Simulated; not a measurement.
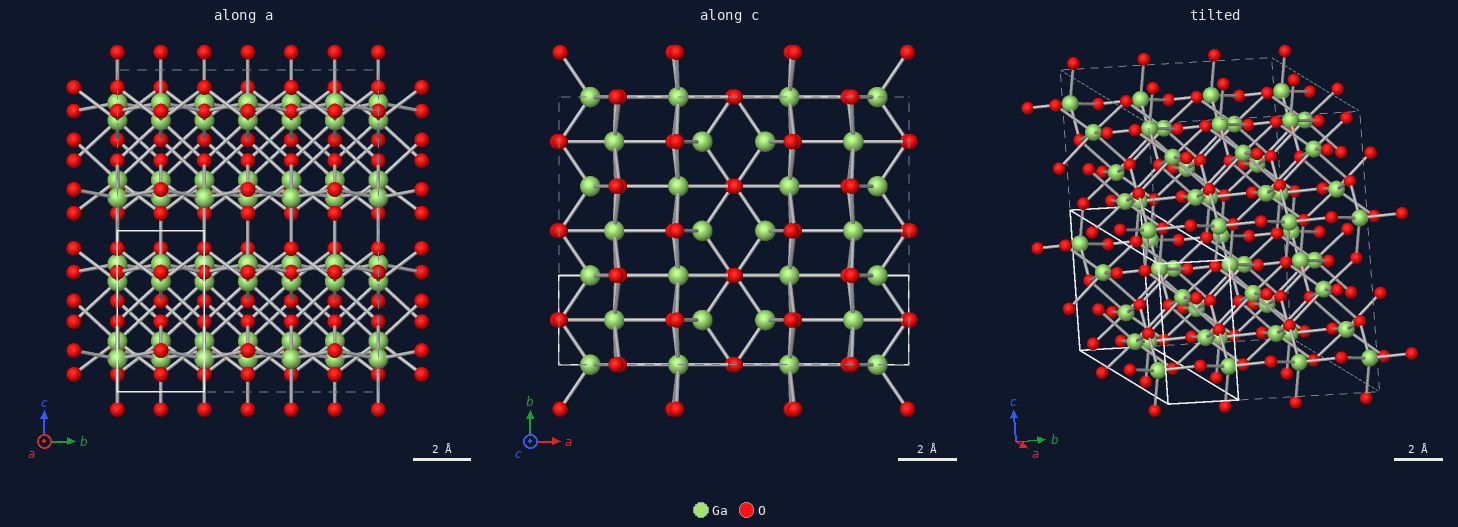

Shown here is a ball-and-stick view of the crystal, taken along the a axis, along the c axis and slightly off an axis. A block of 1×3×2 cells is shown, with one conventional unit cell in solid outline. Some atoms of the next cells are drawn as well.

- The formula is Ga$_{2}$O$_{3}$.
- The lattice is base-centred monoclinic and the space group C2/m (No. 12).
- The cell comprises 4 formula units: 8 Ga, 12 O.
- Ga takes two kinds of site: 4i with six O in a distorted octahedral arrangement at about 2.0 to 2.1 Å; 4i with four O in a distorted tetrahedral arrangement at about 1.9 Å. O takes three kinds of site: 4i with three Ga in a distorted trigonal planar arrangement at about 1.9 to 2.0 Å; 4i with four Ga in a distorted tetrahedral arrangement at about 1.9 to 2.1 Å; 4i with three Ga at about 1.9 to 2.0 Å.
- The bonds build a three-dimensional framework.

The cell started as a structure listed in the Materials Project. Earlier steps of the study, as a rule a relaxation of our own, may have changed the cell and positions, so they can lie some per cent off the listed ones. It was run through an electronic-structure code as a DFT input.

Time and hardware: a run of the PBE single point behind this (40 atoms in its input) took 8.3 s of wall time on 8 threads of Arm Neoverse V1, with a peak memory of 1.9 GiB. Launch command: `dft run input.yaml --threads 8 --pin off --max-ram 16384MiB --backend cpu --events-out ev --progress --plain --runs-dir out`. The host was shared with other jobs. The program was a development build.
